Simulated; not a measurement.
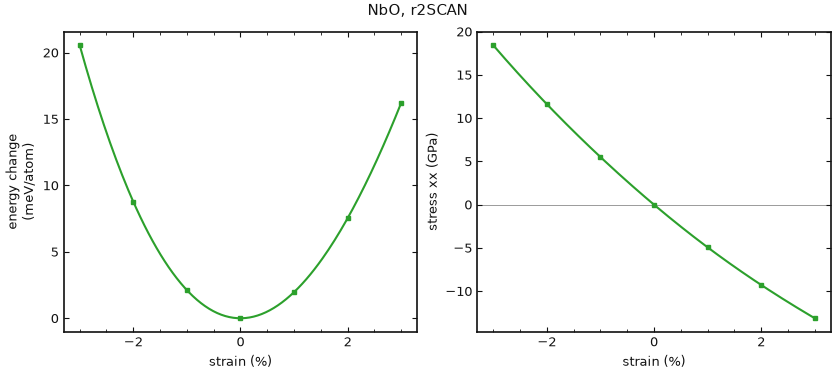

Energy change and stress xx against strain for NbO, space group Pm-3m (No. 221).

The energy rises on both sides of the starting structure, which is therefore the lowest of these points. The energy change is 20.56 meV/atom at strain −3 % and 16.23 meV/atom at 3 %; the lowest computed point is at strain 0 % (0.00 meV/atom), and no other minimum shows. The stress xx falls from 18.43 GPa at strain −3 % to −13.13 GPa at 3 %, and changes sign near 0 %. The solid is metallic at every point.

Computed with an electronic-structure code: energy, stress and cell of a relaxed crystal along a series of strains, atoms and what the cell freedom names relaxed within the symmetry; stress is positive in compression; plane waves with PAW datasets, Γ-centred k mesh; energies extrapolated to zero smearing. Level: r2SCAN, no spin polarisation.

```tsv
setting	value
wave cutoff	500 eV
k mesh	8×8×8
occupations	Gaussian
smearing width	0.1 eV
strain kind	uniaxial along a
cell freedom	lengths b and c free, angles held
```

Cell as given: a = 4.217 Å, b = 4.217 Å, c = 4.217 Å, α = 90.00°, β = 90.00°, γ = 90.00°; 6 atoms.

Caveats: no spin polarisation, a magnetic state may lie lower; odd electron count without spin.

Wall times with 6 atoms in the input: r2SCAN single point, 5.1 s; r2SCAN cell relaxation (6 runs), 37 to 41 s each. They ran on one thread of Intel Xeon 6975P-C (Granite Rapids). This isn't a like-for-like benchmark. The hosts were shared, so the times are rough. The program was a development build.
